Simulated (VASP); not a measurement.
System: LiAlO₂, space group R-3m, 4 atoms in the primitive cell. The cell is scaled at fixed shape and fractional positions. At 7.95 Å³/atom, a = 2.793 Å, c = 14.117 Å (hexagonal axes). VASP; PBE, VASP PAW PBE potentials, release 64 (Al, O, Li_sv), no spin polarisation, no spin-orbit coupling, 11×11×11 k mesh, 520 eV cutoff, Fermi-Dirac smearing of 0.05 eV.

At 7.95 Å³/atom the direct gap is 6.75 eV (Γ).

How does this gap move from 7.47 Å³/atom to 8.43 Å³/atom?

Γ falls by 1.46 eV. A straight line against ln V has a slope of −12.1 eV at Γ.

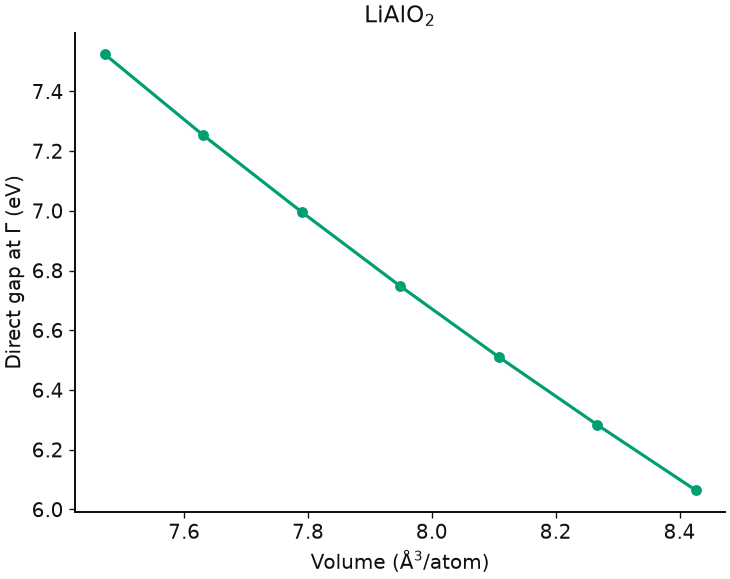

Direct gap at Γ.

```
      volume  Γ (eV)
7.47 Å³/atom    7.52
7.63 Å³/atom    7.25
7.79 Å³/atom    7.00
7.95 Å³/atom    6.75
8.11 Å³/atom    6.51
8.27 Å³/atom    6.28
8.43 Å³/atom    6.07
```

The smallest gap over all k points computed is 7.39, 7.12, 6.85, 6.60, 6.36, 6.13 and 5.91 eV in turn; it lies up to 0.15 eV under the lowest value plotted. LDA, GGA and most meta-GGA functionals understate gaps. The cell comes from a database of computed structures, and whether it is the stable form of this composition wasn't checked. A mesh with an odd division misses points of the zone boundary, where a smaller gap can lie.

Wall time of the runs with 4 atoms in the input: PBE equation of state (6 runs), 1.7 to 2.7 min each; PBE single point, 3 min. They ran on one MPI rank of Intel Xeon Platinum 8488C (Sapphire Rapids). Launch command: `mpirun -np 1 vasp_std > vasp.out`. Each time covers all that its run computed. The hosts were shared, so the times are rough.
